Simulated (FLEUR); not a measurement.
## A series of single points on YbP

System: YbP (Fm-3m, 2 atoms in the cell).
Method: Kohn-Sham DFT of a periodic cell, BLYP, all-electron, spin-polarised (FLEUR MaX-R8.1 (later development tree)).

The 5 runs differ only in the geometry, by an even scaling of the cell at fixed fractional positions. The structure derives from an entry of the Crystallography Open Database.

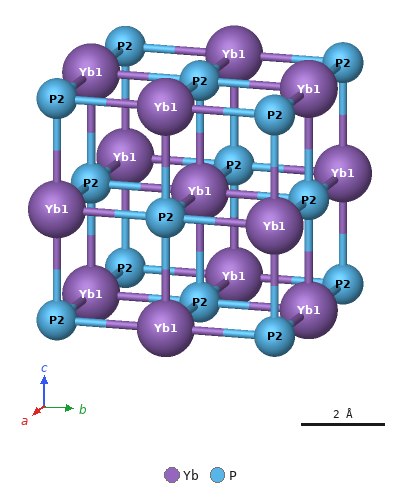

Figure 1. The structure of run 3 (ball-and-stick view of the cell 4 times as large as that of the calculation, set on its symmetry axes, seen slightly off an axis; atoms are numbered from 1 in the order of the input).

## Input of run 3
```
<?xml version="1.0" encoding="UTF-8" standalone="no"?>
<fleurInput fleurInputVersion="0.39">
   <comment>
      YbP                                                                                                 
   </comment>
   <calculationSetup>
      <cutoffs Kmax="4.85" Gmax="15.0" GmaxXC="15.0" numbands="0"/>
      <scfLoop itmax="60" minDistance="0.00001" maxIterBroyd="15" imix="Anderson" alpha="0.05" precondParam="0.0" spinf="2.0" sdNocoIR="T"/>
      <coreElectrons ctail="T" frcor="F" kcrel="0" coretail_lmax="0"/>
      <xcFunctional name="LibXC" relativisticCorrections="F">
         <LibXCName exchange="gga_x_b88" correlation="gga_c_lyp"/>
      </xcFunctional>
      <magnetism jspins="2"/>
      <soc l_soc="F" theta="0.0" phi="0.0" spav="F"/>
      <expertModes spex="0" secvar="F"/>
      <geometryOptimization l_f="F" forcealpha="1.0" forcemix="BFGS" epsdisp="0.00001" epsforce="0.00001"/>
      <ldaU l_linMix="F" mixParam="0.05" spinf="1.0"/>
   </calculationSetup>
   <cell>
      <bzIntegration valenceElectrons="35.0" mode="hist" fermiSmearingEnergy="0.00183747">
         <kPointListSelection listName="default-1"/>
         <!-- k-points included here -->
         <xi:include xmlns:xi="http://www.w3.org/2001/XInclude" href="kpts.xml"> </xi:include>
      </bzIntegration>
      <!-- symmetry operations included here -->
      <xi:include xmlns:xi="http://www.w3.org/2001/XInclude" href="sym.xml"> </xi:include>
      <bulkLattice scale="1.0000000000">
         <bravaisMatrix>
            <row-1>    0.0000000000000000     5.2454072903584494     5.2454072903584494</row-1>
            <row-2>    5.2454072903584494     0.0000000000000000     5.2454072903584494</row-2>
            <row-3>    5.2454072903584494     5.2454072903584494     0.0000000000000000</row-3>
         </bravaisMatrix>
      </bulkLattice>
   </cell>
   <atomSpecies>
      <species name="Ytterbium 1.001" element="Yb" atomicNumber="70">
         <mtSphere radius="2.66" gridPoints="879" logIncrement="0.015"/>
         <atomicCutoffs lmax="11" lnonsphr="8"/>
         <electronConfig flipSpins="F">
            <coreConfig>(1s1/2) (2s1/2) (2p1/2) (2p3/2) (3s1/2) (3p1/2) (3p3/2) (4s1/2) (3d3/2) (3d5/2) (4p1/2) (4p3/2) (4d3/2) (4d5/2)</coreConfig>
            <valenceConfig>(5s1/2) (5p1/2) (5p3/2) (6s1/2) (4f5/2) (4f7/2)</valenceConfig>
         </electronConfig>
         <energyParameters s="6" p="5" d="5" f="4"/>
         <lo type="SCLO" l="0" n="5" eDeriv="0"/>
         <lo type="HELO" l="1" n="6" eDeriv="0"/>
         <lo type="HELO" l="1" n="6" eDeriv="1"/>
         <lo type="SCLO" l="2" n="5" eDeriv="2"/>
         <lo type="SCLO" l="3" n="4" eDeriv="2"/>
      </species>
      <species name="Phosphorous (P)" element="P" atomicNumber="15">
         <mtSphere radius="2.02" gridPoints="687" logIncrement="0.017"/>
         <atomicCutoffs lmax="8" lnonsphr="6"/>
         <electronConfig flipSpins="F">
            <coreConfig>(1s1/2) (2s1/2)</coreConfig>
            <valenceConfig>(2p1/2) (2p3/2) (3s1/2) (3p1/2) (3p3/2)</valenceConfig>
            <stateOccupation state="(3p1/2)" spinUp="0.500000" spinDown="0.500000"/>
            <stateOccupation state="(3p3/2)" spinUp="1.000000" spinDown="1.000000"/>
         </electronConfig>
         <energyParameters s="3" p="3" d="3" f="4"/>
         <lo type="SCLO" l="1" n="2" eDeriv="0"/>
         <lo type="SCLO" l="0" n="3" eDeriv="2"/>
         <lo type="SCLO" l="2" n="3" eDeriv="2"/>
         <lo type="SCLO" l="3" n="4" eDeriv="2"/>
      </species>
   </atomSpecies>
   <atomGroups>
      <atomGroup species="Ytterbium 1.001">
         <relPos label="                   1">1.000/2.000 1.000/2.000 1.000/2.000</relPos>
         <force calculate="T" relaxXYZ="TTT"/>
      </atomGroup>
      <atomGroup species="Phosphorous (P)">
         <relPos label="                   2">.0000000000 .0000000000 .0000000000</relPos>
         <force calculate="T" relaxXYZ="TTT"/>
      </atomGroup>
   </atomGroups>
   <output dos="F" band="F" slice="F">
      <checks vchk="F" cdinf="F"/>
      <bandDOS minEnergy="-.5*Htr" maxEnergy="0.5*Htr" sigma="0.015" storeEVData="T"/>
      <vacuumDOS vacdos="F" integ="F" star="F" nstars="0" locx1="0.0" locy1="0.0" locx2="0.0" locy2="0.0" nstm="0" tworkf="0.0"/>
      <unfoldingBand unfoldBand="F" supercellX="1" supercellY="1" supercellZ="1"/>
      <plotting iplot="0" polar="F">
         <plot TwoD="T" vec1="  1.0  0.0  0.0" vec2="  0.0  1.0  0.0" vec3="  0.0  0.0  1.0" zero="  0.0  0.0  0.0" file="plot"/>
      </plotting>
      <chargeDensitySlicing numkpt="0" minEigenval="0.0" maxEigenval="0.0" nnne="0" pallst="F"/>
      <specialOutput eonly="F"/>
      <moessbauerParams electricFieldGradient="T" isomerShift="T" coreHyperfine="T" valenceHyperfine="T"/>
      <magneticCircularDichroism mcd="F" energyLo="-10.0" energyUp="0.0"/>
   </output>
  <!-- We include the file relax.xml here to enable relaxations (see documentation) -->
  <xi:include xmlns:xi="http://www.w3.org/2001/XInclude" href="relax.xml"> <xi:fallback/> </xi:include>
</fleurInput>
```

Command:
```bash
inpgen -f crystal.txt -profile fastHighL; fleur_MPI -warn_only
```

Run 2 has the same physical settings and fractional positions; its lattice vectors (Å) are:
```
   0.000000    2.738235    2.738235
   2.738235    0.000000    2.738235
   2.738235    2.738235    0.000000
```

## Results, with one run withheld

| run | volume per atom (Å³) | free energy per atom, from the lowest run given (meV) |
| --- | --- | --- |
| 1 | 20.103 | 106.56 |
| 2 | 20.531 | ? |
| 3 | 21.387 | 30.64 |
| 4 | 22.242 | 6.11 |
| 5 | 22.670 | 0.00 |

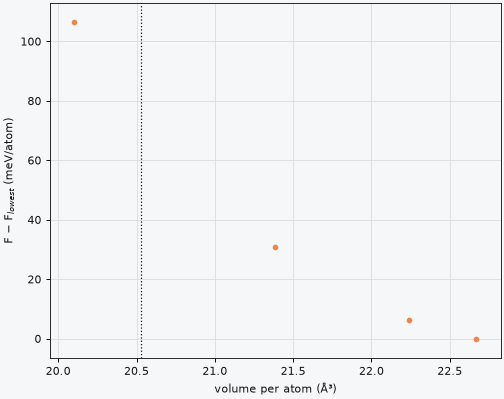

Figure 2. Free energy per atom of the runs given; the dotted line marks run 2.

Fit the runs given and predict run 2.

A quadratic polynomial in V^(−2/3) (the Birch–Murnaghan form), fitted to the 4 runs given, misses them by at most 0.10 meV per atom. With x = V^(−2/3) − 0.12908 Å⁻², it reads F = 24.098 + 8796.6 x + 7.3693e+05 x² (meV per atom). At run 2 it gives 75.41 meV per atom, and the run itself gives 76.26. The fit has no minimum inside this range.

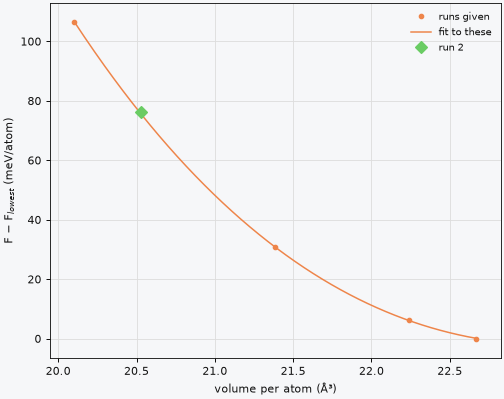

Figure 3. The fit and the withheld run.

## Output (run 2)
```
Welcome to FLEUR        (www.flapw.de)
      MaX-Release 8.1          (www.max-centre.eu)
 func_ids         131         106         131         106
The functional 'Becke 88' is an exchange functional, it belongs to the 'GGA' family and is defined in the reference(s):
[1] A. D. Becke.,  Phys. Rev. A 38, 3098 (1988)
The functional 'Lee, Yang & Parr' is a correlation functional, it belongs to the 'GGA' family and is defined in the reference(s):
[1] C. Lee, W. Yang, and R. G. Parr.,  Phys. Rev. B 37, 785 (1988)
[2] B. Miehlich, A. Savin, H. Stoll, and H. Preuss.,  Chem. Phys. Lett. 157, 200 (1989)
 Using same functional for VXC and EXC

 ========== k-point set info ==========
 Selected k-point list: default-1
 k-point list type: mesh
 8 x 8 x 8
 Number of k points: 29

 ------------Calculation Setup---------------------------
 Number of MPI-tasks      :            1
 Number of PE/node        :            1
 Number of OMP-threads    :            1
 Most efficient MPI parallelization for:
           1          29
 Additional eigenvalue parallelization possible
 Number of basis functions:          614
 Approximate size of matrices (H+S) per k-point:         0.006 GB
 --------------------------------------------------------

 Iteration:     1   Distance:      69.55695289 me/bohr^3

 Iteration:     2   Distance:      44.47182575 me/bohr^3

 Iteration:     3   Distance:      38.16559047 me/bohr^3

 Iteration:     4   Distance:      27.63516905 me/bohr^3

 Iteration:     5   Distance:      17.21616674 me/bohr^3

 Iteration:     6   Distance:      11.32520043 me/bohr^3

 Iteration:     7   Distance:      12.92619623 me/bohr^3

 Iteration:     8   Distance:       1.37748996 me/bohr^3

 Iteration:     9   Distance:       0.56584122 me/bohr^3

 Iteration:    10   Distance:       0.19129687 me/bohr^3

 Iteration:    11   Distance:       0.37723106 me/bohr^3

 Iteration:    12   Distance:       0.25532675 me/bohr^3

 Iteration:    13   Distance:       0.23878745 me/bohr^3

 Iteration:    14   Distance:       0.00159418 me/bohr^3

 Iteration:    15   Distance:       0.00176958 me/bohr^3

 Iteration:    16   Distance:       0.00127166 me/bohr^3

 Iteration:    17   Distance:       0.00095387 me/bohr^3

 Iteration:    18   Distance:       0.00056642 me/bohr^3

 Iteration:    19   Distance:       0.00013045 me/bohr^3

 Iteration:    20   Distance:       0.00002637 me/bohr^3

 Iteration:    21   Distance:       0.00001407 me/bohr^3

 Iteration:    22   Distance:       0.00000737 me/bohr^3

 ********************************************************************
 Run finished successfully
 Stop message:
   all done
 ********************************************************************
```

Time and hardware: 5 timed runs behind this (BLYP equation of state; inputs of 2 atoms) took 2.5 to 3.4 min of wall time each (median 2.7 min), on one thread of Arm Neoverse V1. The hosts were shared with other jobs.
